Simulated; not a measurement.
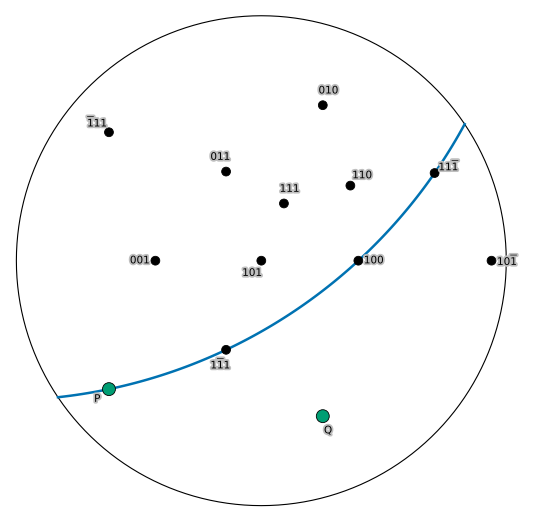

Stereographic projection of plane normals (upper hemisphere) centred on (1 0 1). Crystal: CSO, the input geometry of an electronic-structure calculation (not necessarily at equilibrium). The drawing is computed from the coordinates (standard cell, symmetry found to 0.002 Å).

a = 6.588 Å, b = 6.588 Å, c = 6.071 Å, α = 90.00°, β = 90.00°, γ = 120.00°.

### Index the poles marked P, Q.

P is (0 −1 1), in four indices (0 −1 1 1), 78.3° from the centre; Q is (1 −1 0), in four indices (1 −1 0 0), 68.6° from the centre.

### Which zone does the coloured great circle trace?

The zone [0 1 1]: its poles satisfy k + l = 0.

### What is the angle between the normals of (1 −1 0) and (1 1 0), and what are their d_hkl = 1/|g|?

90.0°; d = 5.705 Å and 3.294 Å.

Time and hardware: the PBE+D3(BJ) single point behind this (3 atoms in its input) took 1.2 s on one thread (processor not recorded). The program was a development build.
